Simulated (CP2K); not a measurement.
**Energy of Al along an even scaling of the cell**

System: Al (Fm-3m, 1 atom in the cell).
Method: Kohn-Sham DFT of a periodic cell, PBEsol, GTH-PBE with UZH-TZVP basis, no spin polarisation (CP2K 2026.2).

The 6 runs differ only in the geometry, by an even scaling of the cell at fixed fractional positions. The structure derives from an entry of the Crystallography Open Database.

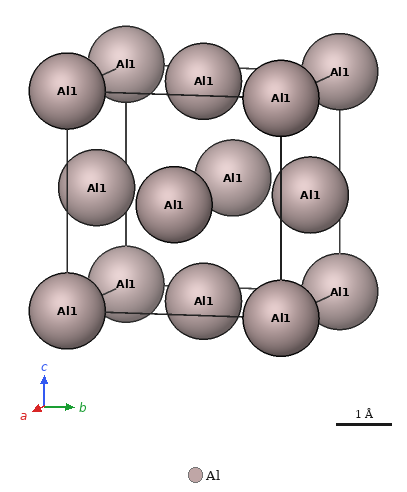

Figure 1. The structure of run 4 (spheres-only view of the cell 4 times as large as that of the calculation, set on its symmetry axes, seen slightly off an axis; atoms are numbered from 1 in the order of the input).

### Input of run 4
```
&GLOBAL
  PROJECT al_eos
  RUN_TYPE ENERGY_FORCE
  PRINT_LEVEL LOW
&END GLOBAL
&FORCE_EVAL
  METHOD QS
  STRESS_TENSOR ANALYTICAL
  &DFT
    BASIS_SET_FILE_NAME BASIS_MOLOPT_UZH
    POTENTIAL_FILE_NAME POTENTIAL_UZH
    WFN_RESTART_FILE_NAME previous-RESTART.kp
    &MGRID
      CUTOFF 450
      REL_CUTOFF 60
      NGRIDS 4
    &END MGRID
    &QS
      METHOD GPW
      EPS_DEFAULT 1.0E-10
    &END QS
    &KPOINTS
      SCHEME MONKHORST-PACK 11 11 11
      GAMMA_CENTERED T
      SYMMETRY T
      SYMMETRY_BACKEND SPGLIB
    &END KPOINTS
    &SCF
      SCF_GUESS RESTART
      EPS_SCF 1.0E-6
      MAX_SCF 100
      ADDED_MOS 8
      CHOLESKY OFF
      EPS_EIGVAL 1.0E-7
      &DIAGONALIZATION ON
        ALGORITHM STANDARD
      &END DIAGONALIZATION
      &MIXING ON
        METHOD BROYDEN_MIXING
        ALPHA 0.4
        BETA 1.5
        NBUFFER 8
      &END MIXING
      &SMEAR ON
        METHOD FERMI_DIRAC
        ELECTRONIC_TEMPERATURE 580.23
      &END SMEAR
    &END SCF
    &XC
      &XC_FUNCTIONAL
        &GGA_X_PBE_SOL
        &END GGA_X_PBE_SOL
        &GGA_C_PBE_SOL
        &END GGA_C_PBE_SOL
      &END XC_FUNCTIONAL
    &END XC
    &PRINT
      &KPOINTS ON
      &END KPOINTS
      &MULLIKEN ON
      &END MULLIKEN
      &MO ON
        ENERGIES T
        OCCUPATION_NUMBERS T
        &EACH
          QS_SCF 0
        &END EACH
        ADD_LAST NUMERIC
      &END MO
    &END PRINT
  &END DFT
  &SUBSYS
    &CELL
      ABC 2.8824708653 2.8824708653 2.8824708653
      ALPHA_BETA_GAMMA 59.9999999991 59.9999999987 59.9999999990
      PERIODIC XYZ
    &END CELL
    &COORD
      SCALED
      Al  0.0000000000 0.0000000000 0.0000000000
    &END COORD
    &KIND Al
      BASIS_SET TZVP-MOLOPT-PBE-GTH-q3
      POTENTIAL GTH-PBE-q3
    &END KIND
    &PRINT
      &ATOMIC_COORDINATES ON
      &END ATOMIC_COORDINATES
      &CELL ON
      &END CELL
    &END PRINT
  &END SUBSYS
  &PRINT
    &FORCES ON
    &END FORCES
    &STRESS_TENSOR ON
    &END STRESS_TENSOR
  &END PRINT
&END FORCE_EVAL
```

Command:
```bash
OMP_NUM_THREADS=1 cp2k.psmp -i al_eos.inp -o al_eos.out
```

Run 5 has the same physical settings and fractional positions; its lattice vectors (Å) are:
```
   2.901189    0.000000    0.000000
   1.450594    2.512503    0.000000
   1.450594    0.837501    2.368811
```

### Results, with one run withheld

| run | volume per atom (Å³) | free energy per atom, from the lowest run given (meV) | pressure (GPa) |
| --- | --- | --- | --- |
| 1 | 15.607 | 11.87 | 4.87 |
| 2 | 15.939 | 3.94 | 2.83 |
| 3 | 16.271 | 0.00 | 1.00 |
| 4 | 16.935 | 2.60 | −2.14 |
| 5 | 17.267 | ? | ? |
| 6 | 17.599 | 16.89 | −4.66 |

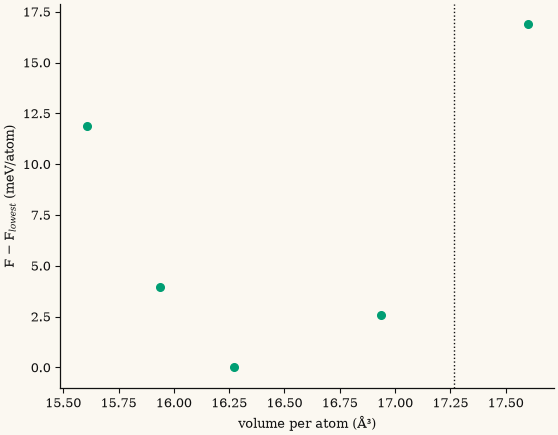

Figure 2. Free energy per atom of the runs given; the dotted line marks run 5.

Estimate the energy of run 5 from the others.

A cubic polynomial in V^(−2/3) (the Birch–Murnaghan form), fitted to the 5 runs given, misses them by at most 0.01 meV per atom. With x = V^(−2/3) − 0.15464 Å⁻², it reads F = −0.58962 + 112.37 x + 3.9225e+05 x² + 3.2055e+05 x³ (meV per atom). At run 5 it gives 8.43 meV per atom, and the run itself gives 8.44. The slope of the fit gives a pressure −dF/dV of −3.47 GPa there, and the run prints −3.47 GPa. The fit has its minimum at 16.467 Å³ per atom, where V d²F/dV² gives 80.9 GPa: the bulk modulus at this level, since symmetry fixes the shape and the positions.

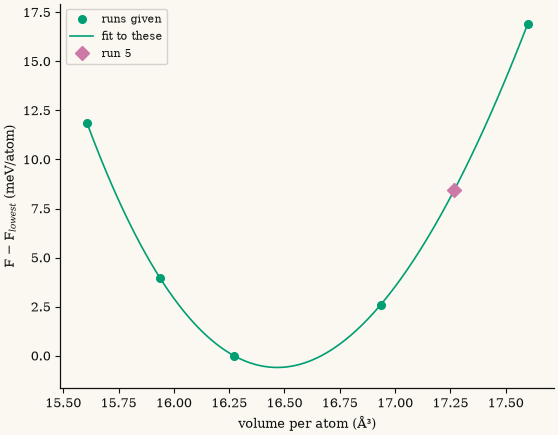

Figure 3. The fit and the withheld run.

### Some lines of the output (run 5)
```
[...]
 CELL| Volume [angstrom^3]:                                            17.266843
 CELL_REF| Volume [angstrom^3]:                                        17.266843
                        Smear method:                                FERMI_DIRAC
  Step     Update method      Time    Convergence         Total energy    Change
  Fermi energy:                                                 0.24560033359156
  Total energy:                                                -2.07087725300011
  Total energy (extrapolated to T->0):                         -2.07080184157123
 MO| E(Fermi):            0.245600 a.u.          6.683125 eV
 MO| Band gap:            0.515738 a.u.         14.033951 eV
 MO| Band gap:            0.411966 a.u.         11.210156 eV
 MO| Band gap:            0.315391 a.u.          8.582229 eV
 MO| Band gap:            0.447965 a.u.         12.189740 eV
```

Timing: 6 timed runs behind this (PBEsol single point) needed 32 to 42 s of wall time each (median 35 s), on one thread of Arm Neoverse V1. The hosts were shared, so the times are rough.
